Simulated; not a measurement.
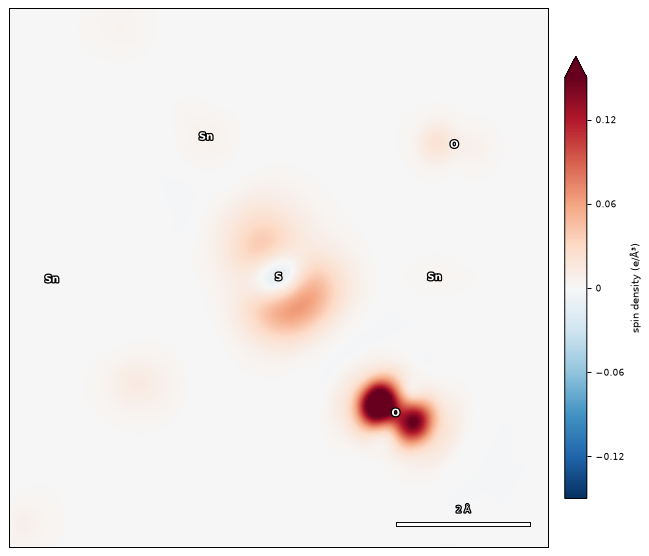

Figure 1: S on an oxygen site in SnO2 (36-site supercell, charge +1 at the neutral defect's positions). Spin density (up less down): a map on a plane through the defect site (centre) and two of its neighbours; periodic copies of the defect may show near the edges.

Host space group I4/m; k mesh 2×2×1, Gaussian smearing of 0.05 eV; spin-polarised; the charge is compensated by a uniform background, with no correction for the cell's size. The S atom has relaxed 0.7 Å away from where it was put; distances are from its end position. The host cell comes from a database of computed structures, not from a measurement. Periodic copies of the defect are only 7.8 Å apart, so its states may overlap. The defect started at one place with small seeded moments; other sites and spin states weren't tried.

Level of theory: DFT PBE, scalar-relativistic, plane waves, PAW.

In a PAW calculation such maps are meaningful between the atoms, not at the nuclei.

**What does the spin density show?**

The supercell carries 1.0 μB.
- The unpaired spin is partly localised: about 45 % of it stands above the even share that like atoms far from the site hold, and about 25 % lies on the four atoms within 2.5 Å of the site, out of 36. The largest shares are on the S atom at the site (25 %), one O atom 2.8 Å from the site (10 %), one O atom 3.0 Å from the site (10 %) and one O atom 2.8 Å from the site (10 %).
- Shares are sums over atomic cells sized by the Bader volumes, so neighbours' cells catch the tails of the central atom's orbitals, and their own moments can be near zero or opposite.

Run times: 73 s (charged defect) and 2.4 s (perfect supercell), on 4 threads of AMD EPYC 9R45 96-Core Processor (Zen 5), on a shared host.
